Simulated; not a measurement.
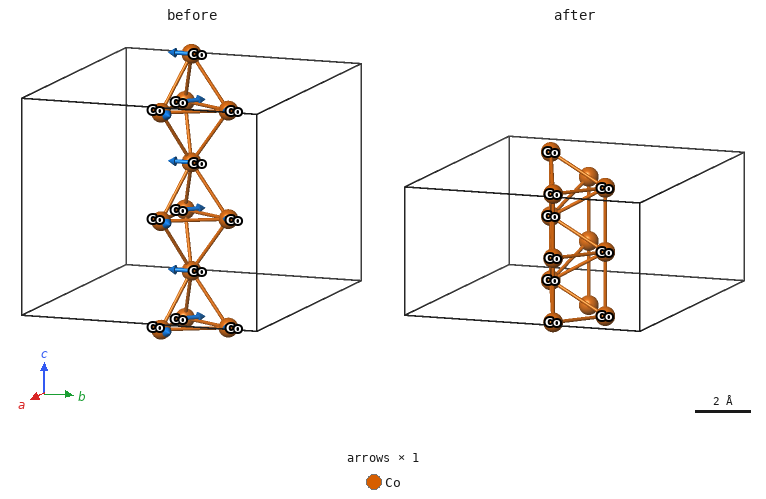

The structure of a wire of composition Co before (left) and after (right) a relaxation, at one scale. The blue arrows give the displacements (the part carried along by the change of the cell is left out), at their true length.

A ball-and-stick model of the 2 repeat of the cell, with the vacuum cut short, seen slightly off an axis.

Case: wire along [0 0 1], 4 atoms a period.

These are results of DFT PBE, scalar-relativistic, plane waves, PAW, not measurements. Set-up: plane-wave cutoff 420 eV; k-point mesh 1 × 1 × 8; occupations gaussian; smearing width 0.05 eV; collinear spin; cell relaxed at fixed a, b, alpha, beta, gamma; force threshold 0.02 eV/Å; at most 45 steps.

### What changed between the two?

The atom that moves furthest relative to the structure's centre is a Co atom (0.93 Å). Along the periodic axis the drawn cell goes c 8.066 → 4.771 Å (−40.9 %). Near-neighbour distances that change, for instance: Co–Co 4.033 → 2.385 Å, Co–Co 2.494 → 3.711 Å, Co–Co 2.494 → 2.289 Å, Co–Co 2.478 → 2.342 Å. New near contacts form: Co–Co (4.03 → 2.39 Å). Near contacts open: Co–Co (2.49 → 3.71 Å). Bond angles that change, for instance: Co–Co–Co 146.2° → 87.5°, Co–Co–Co 108.9° → 58.5°, Co–Co–Co 60.0° → 108.3°. Over 14 accepted moves (15 points after the start) the energy falls by 2.910 eV per cell of the calculation. The largest force component goes from 1.8 to 0.0052 eV/Å. The SCF was repeated once at an unchanged geometry on a basis and grid sized afresh for the cell, which shifted the energy by 10.8 meV per cell of the calculation at most. Cost: 3.6 min on 4 threads of Intel(R) Xeon(R) Platinum 8259CL CPU @ 2.50GHz (Skylake/Cascade Lake) (shared host), peak memory 1 GiB.

Limits of the set-up: the k-point mesh may be coarse for a cell with partly filled bands.
